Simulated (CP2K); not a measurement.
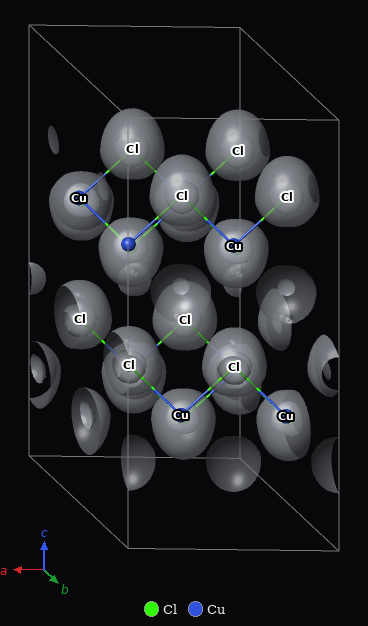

Figure. CuCl2 (slab). Isosurface of the electron localisation function at 0.75 (grey), seen at an oblique angle. Only the valence region is drawn (cores and ρ < 0.01 e/Å³ removed). Sticks mark near contacts.

Not relaxed (largest force component 0.5 eV/Å).

Theory: CP2K, Kohn-Sham DFT of a periodic cell, PBE, GTH-PBE with UZH-TZVP basis.

In a pseudopotential calculation such maps are meaningful between the atoms, not at the nuclei.

What do the ELF domains correspond to?

The ELF exceeds this value in four regions wrapped around Cl (the valence shell of each), counted in one cell of 6 atoms. Counts are for one cell; the picture repeats the cell along the surface. Profiles from the grid: Cu–Cl (2.26 Å): the ELF peaks at about 0.85 in the valence shell of Cl, 0.7 Å from its nucleus, and is about 0.45 at the midpoint.

Timing: the CP2K run behind this took 52 s of wall time on 2 MPI ranks of Arm Neoverse V2. The command was `OMP_NUM_THREADS=1 mpirun -n 2 cp2k.psmp -i cucl2_workfunction.inp -o cucl2_workfunction.out`. The host was shared with other jobs.
